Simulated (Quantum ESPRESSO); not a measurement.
**A series of single points on CaO**

System: CaO (2 atoms in the cell).
Method: Kohn-Sham DFT of a periodic cell, PBE, SSSP 1.3 efficiency PBE, no spin polarisation (Quantum ESPRESSO 7.5).

The 7 runs differ only in the geometry, by an even scaling of the cell at fixed fractional positions. The structure derives from a Materials Project entry.

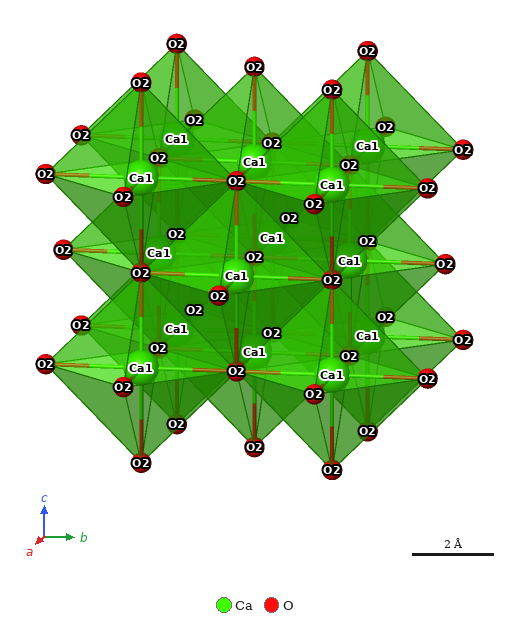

Figure 1. The structure of run 4 (polyhedral view of the cell 4 times as large as that of the calculation, set on its symmetry axes, seen slightly off an axis; polyhedra are completed across the faces of the cell; atoms are numbered from 1 in the order of the input).

**Input of run 4**
```
&CONTROL
  calculation = 'scf'
  prefix = 'pwscf'
  outdir = './tmp'
  pseudo_dir = './pseudo'
  tprnfor = .true.
  tstress = .true.
  disk_io = 'low'
/
&SYSTEM
  ibrav = 0
  nat = 2
  ntyp = 2
  ecutwfc = 55
  ecutrho = 440
  nbnd = 14
  occupations = 'smearing'
  smearing = 'fd'
  degauss = 0.00367493
/
&ELECTRONS
  conv_thr = 4d-10
  electron_maxstep = 120
  mixing_beta = 0.5
/
ATOMIC_SPECIES
Ca    40.0780 Ca_pbe_v1.uspp.F.UPF
O     15.9990 O.pbe-n-kjpaw_psl.0.1.UPF
CELL_PARAMETERS angstrom
   0.0000000000    2.4035556960    2.4035556960
   2.4035556960    0.0000000000    2.4035556960
   2.4035556960    2.4035556960    0.0000000000
ATOMIC_POSITIONS crystal
Ca     0.0000000000    0.0000000000    0.0000000000
O      0.5000000000    0.5000000000    0.5000000000
K_POINTS automatic
10 10 10 0 0 0
```

**File pp_density.in of run 4**
```
&INPUTPP
  prefix = 'pwscf'
  outdir = './tmp'
  filplot = 'density.dat'
  plot_num = 0
/
&PLOT
  nfile = 1
  filepp(1) = 'density.dat'
  iflag = 3
  output_format = 6
  fileout = 'density.cube'
/
```

**File pp_potential.in of run 4**
```
&INPUTPP
  prefix = 'pwscf'
  outdir = './tmp'
  filplot = 'potential.dat'
  plot_num = 11
/
&PLOT
  nfile = 1
  filepp(1) = 'potential.dat'
  iflag = 3
  output_format = 6
  fileout = 'potential.cube'
/
```

Command:
```bash
OMP_NUM_THREADS=1 pw.x -in pw.in > pw.out
OMP_NUM_THREADS=1 pp.x -in pp_density.in > pp_density.out
OMP_NUM_THREADS=1 pp.x -in pp_potential.in > pp_potential.out
```

Lattice vectors (Å) and fractional positions of run 4:
```
   0.000000    2.403556    2.403556
   2.403556    0.000000    2.403556
   2.403556    2.403556    0.000000
Ca  0.000000  0.000000  0.000000
O   0.500000  0.500000  0.500000
```

Run 2 has the same physical settings and fractional positions; its lattice vectors (Å) are:
```
   0.000000    2.371071    2.371071
   2.371071    0.000000    2.371071
   2.371071    2.371071    0.000000
```

**Results, with one run withheld**

| run | volume per atom (Å³) | free energy per atom, from the lowest run given (meV) | pressure (GPa) | gap on the mesh (eV) |
| --- | --- | --- | --- | --- |
| 1 | 13.052 | 28.82 | 9.41 | 3.63 |
| 2 | 13.330 | ? | ? | ? |
| 3 | 13.608 | 5.72 | 3.85 | 3.65 |
| 4 | 13.886 | 0.91 | 1.49 | 3.65 |
| 5 | 14.163 | 0.00 | −0.63 | 3.66 |
| 6 | 14.441 | 2.58 | −2.55 | 3.66 |
| 7 | 14.719 | 8.32 | −4.27 | 3.66 |

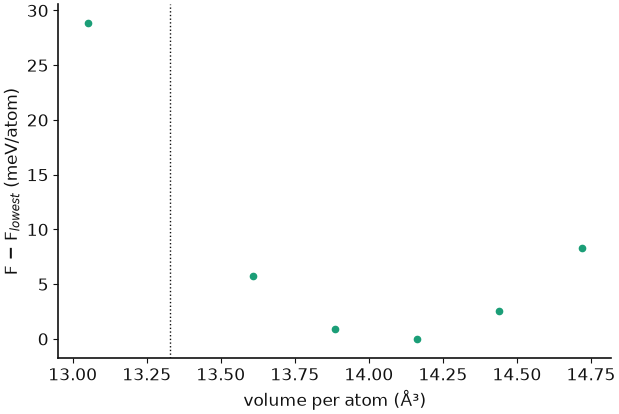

Figure 2. Free energy per atom of the runs given; the dotted line marks run 2.

Fit the runs given and predict run 2.

A cubic polynomial in V^(−2/3) (the Birch–Murnaghan form), fitted to the 6 runs given, misses them by under 0.01 meV per atom. With x = V^(−2/3) − 0.17248 Å⁻², it reads F = 0.30462 + 771.1 x + 3.5527e+05 x² + 3.6378e+05 x³ (meV per atom). At run 2 it gives 14.86 meV per atom, and the run itself gives 14.87. The slope of the fit gives a pressure −dF/dV of 6.61 GPa there, and the run prints 6.48 GPa. The two needn't agree exactly: the fit is approximate, and the printed stress carries an error of its own. The fit has its minimum at 14.093 Å³ per atom, where V d²F/dV² gives 105 GPa: the bulk modulus at this level, since symmetry fixes the shape and the positions. The gap on the mesh goes, without turning, from 3.63 eV in run 1 to 3.66 eV in run 7; run 2 has 3.64 eV. These are gaps of this functional on this mesh, which can miss the band edges; they aren't the measured gap.

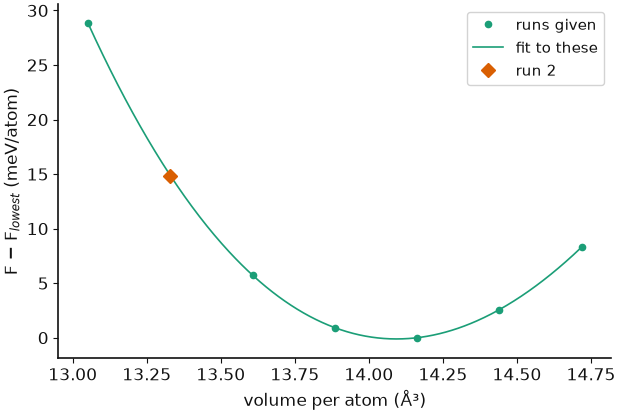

Figure 3. The fit and the withheld run.

**Some lines of the output (run 2)**
```
[...]
     number of k points=    47  Fermi-Dirac smearing, width (Ry)=  0.0037
     total energy              =    -116.69283747 Ry
     total energy              =    -116.81663599 Ry
     total energy              =    -116.87890958 Ry
     total energy              =    -116.87991327 Ry
     total energy              =    -116.87992148 Ry
     total energy              =    -116.87992613 Ry
     total energy              =    -116.87992746 Ry
     total energy              =    -116.87992750 Ry
     the Fermi energy is     9.8460 ev
!    total energy              =    -116.87992750 Ry
     The total energy is F=E-TS. E is the sum of the following terms:
     Computing stress (Cartesian axis) and pressure
          total   stress  (Ry/bohr**3)                   (kbar)     P=       64.83
```

Run times: 7 timed runs behind this (PBE single point; inputs of 2 atoms) needed 14 to 16 s of wall time each (median 14 s), on one thread of Arm Neoverse V1. The hosts were shared with other jobs.
